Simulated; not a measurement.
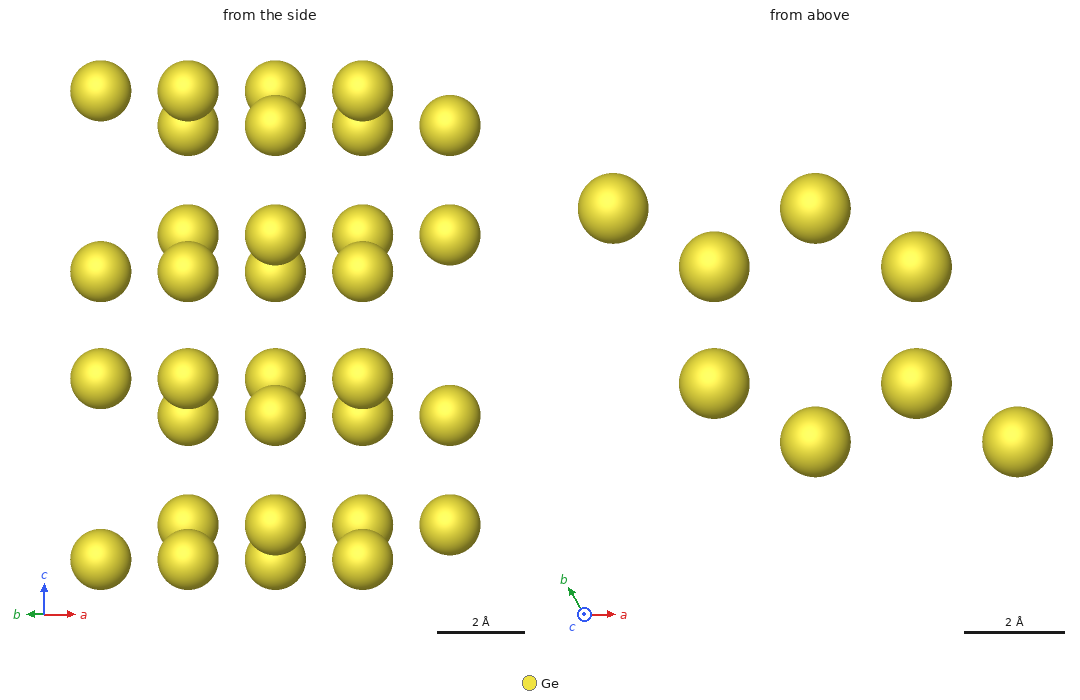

A spheres-only picture of a periodic slab, seen from the side and from above. The surface normal points up in side views; the vacuum is left out. 2×2 cells are drawn in the plane, with atoms at the edges repeated.

The cell holds 8 Ge. The slab was cut from bulk Ge (P6_3/mmc).

**What height do the atoms span?**

About 11 Å from the lowest to the highest atom.

**What is the order of the atomic planes, starting from the top?**

Eight planes: Ge / Ge / Ge / Ge / Ge / Ge / Ge / Ge.

**On which plane does the slab lie?**

(0 0 1).

Theory: DFT PBE, scalar-relativistic, plane waves, PAW. Numerical settings: wavefunction cutoff 420 eV, a 9×9×1 k-point mesh, Gaussian smearing of 0.1 eV, no spin polarisation.

**How large is the work function at the top and at the bottom?**

4.61 eV on both faces.

Its origin is a structure based on an entry of the Materials Project, from which, or from its relaxed cell, a slab was cut. The atoms were relaxed in a fixed cell with DFT PBE, scalar-relativistic, plane waves, PAW.

Time and hardware: the PBE relaxation behind this (8 atoms in its input) took 2.3 min on one thread of virtual AMD Turin (Zen 5), with a peak memory of 0.67 GiB. Command: `dft run input.yaml --threads 1 --pin off --max-ram 2560MiB --backend cpu --events-out ev --progress --plain --runs-dir out`. The host was shared with other jobs. The program was a development build.
